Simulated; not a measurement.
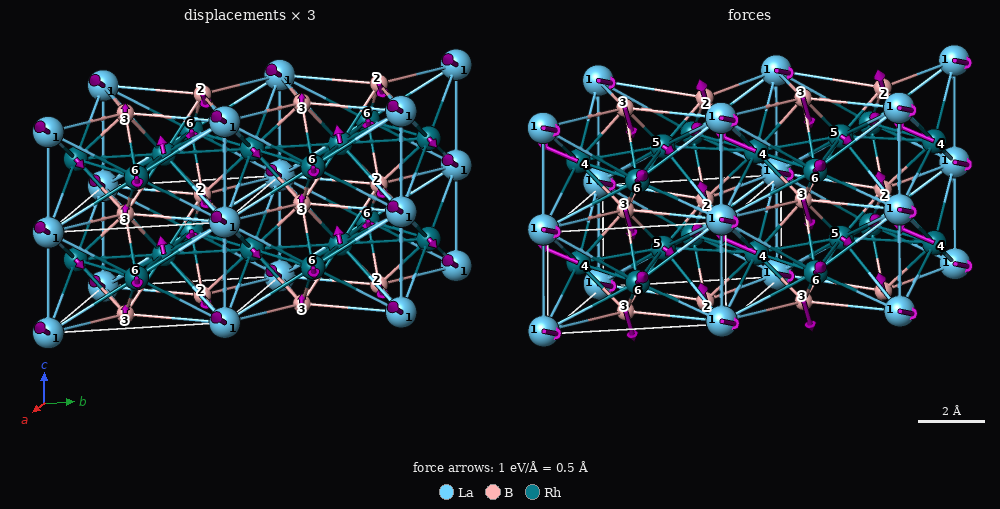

Left: crystalline LaB2Rh3 (built on the LaB2Rh3-type type), with purple arrows for the displacements applied to it (without the part that the change of the cell carries along). Right: the displaced structure with the computed forces. Besides, the cell is strained by +1.5 % roughly along [1 1 −2], +0.7 % along [0 1 1], −1.7 % along [3 1 2] (volume +0.5 %). A ball-and-stick model of the cell of the calculation, repeated 1 × 2 × 2 with one cell outlined, seen slightly off an axis.

Level of theory: DFT PBE, scalar-relativistic, plane waves, PAW. Set-up: plane-wave cutoff 420 eV; k-point mesh 6 × 6 × 10; occupations gaussian; smearing width 0.05 eV; no spin polarisation.

Q: Describe the distortion and the response.

A: Atoms are displaced by up to 0.33 Å (root mean square over those that move 0.22 Å) relative to the cell: B2 0.25 Å along [−1 0 −2], La1 0.33 Å roughly along [1 0 1], Rh5 0.21 Å roughly along [−1 −1 3]. No relaxation follows. The energy rises by 184 meV per atom. The pressure goes from 0.0 to 7.5 GPa. The principal stresses (compression positive) are 13.9 GPa roughly along [1 0 1], 5.5 GPa along [1 3 0], 3.1 GPa roughly along [1 0 −3]. The largest force is 2.7 eV/Å, on Rh4, along [−1 −3 2]. The forces mostly point back along the displacements (cosine −0.79). It is metallic before and after. Some distances before and after: La–Rh 3.171 → 2.792 to 3.562 Å, B–La 3.170 → 2.789 to 3.507 Å, B–Rh 2.243 → 1.996 to 2.602 Å, Rh–Rh 2.745 → 2.584 to 2.902 Å. The space group (tolerance 0.01 Å) goes from P6/mmm (No. 191) to P1 (No. 1).

Wall-clock times with 6 atoms in the input: PBE cell relaxation, 8.7 s; PBE single point, 13 s. They ran on 4 threads of Arm Neoverse V2. Launch command: `dft run input.yaml --threads 4 --pin off --max-ram 7168MiB --backend cpu --events-out ev --progress --plain --runs-dir out`. The times give a sense of scale, and aren't a controlled comparison. The hosts were shared with other jobs. The program was a development build.
